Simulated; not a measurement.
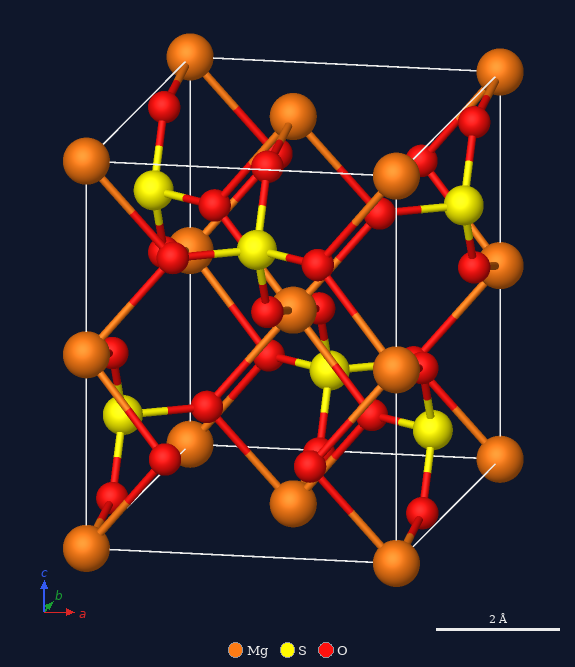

Crystal structure, ball-and-stick style, seen slightly off an axis. The wireframe shows the conventional unit cell. Cell: a = 5.19 Å, b = 7.91 Å, c = 6.50 Å, α = 90.00°, β = 90.00°, γ = 90.00°.

Note that this is a measured structure from the Crystallography Open Database, scaled to 101.5 % of the listed volume, and that it hasn't been relaxed. The program was used for an electronic-structure calculation on it.

Q: State composition, symmetry and coordination.

A: The structure is one of MgSO4. Space group Cmcm (No. 63), lattice base-centred orthorhombic. Counting shared atoms by their share gives 4 Mg, 4 S, 16 O, or 24 atoms. Each Mg has six O in a distorted octahedral arrangement at about 2.0 to 2.2 Å. S is coordinated by four O in a tetrahedral arrangement at about 1.5 Å. O takes two kinds of site: 8f with one S and one Mg in a bent arrangement (about 1.5 Å to S, 2.0 Å to Mg); 8g with two Mg and one S (about 2.2 Å to Mg, 1.5 Å to S). The bonds build a three-dimensional framework.

Results below were computed with an electronic-structure code, DFT, PAW plane waves, LDA; the settings were plane waves up to 420 eV, k-points about 0.24 Å⁻¹ apart, Fermi-Dirac smearing of 0.1 eV, no spin polarisation.

Q: What is the electronic character?

A: An insulator at this level, with a gap of 5.57 eV on the k-mesh.

Q: What are the atomic charges by Bader's partition?

A: Mg +1.75 e; S +3.91 e; O -1.41 e.

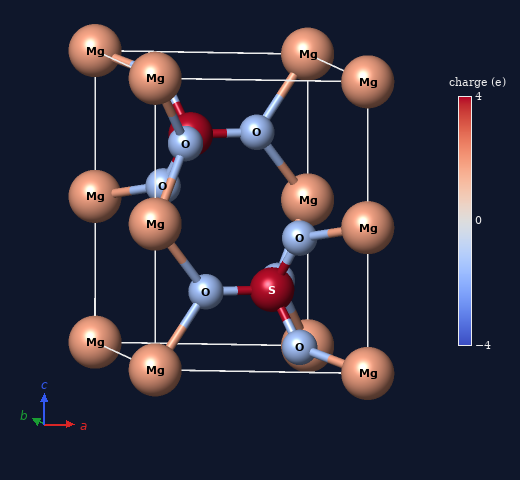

The atoms coloured by those charges. The run's cell of 12 atoms is drawn, so axes and origin can differ from the first picture.

Q: Is the structure relaxed at this level of theory?

A: No. The largest force is 0.18 eV/Å, on O. The pressure is -4.0 GPa, so the cell would contract.

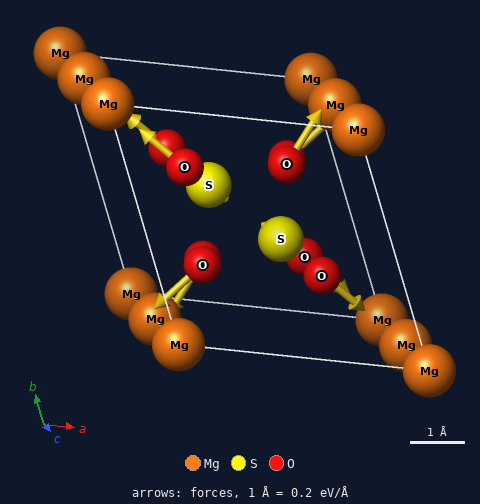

The forces as arrows. The run's cell of 12 atoms is drawn, so axes and origin can differ from the first picture.

Time and hardware: the run behind this (12 atoms in its input) took 3.1 min of wall time on one thread (processor not recorded). The program was a development build.
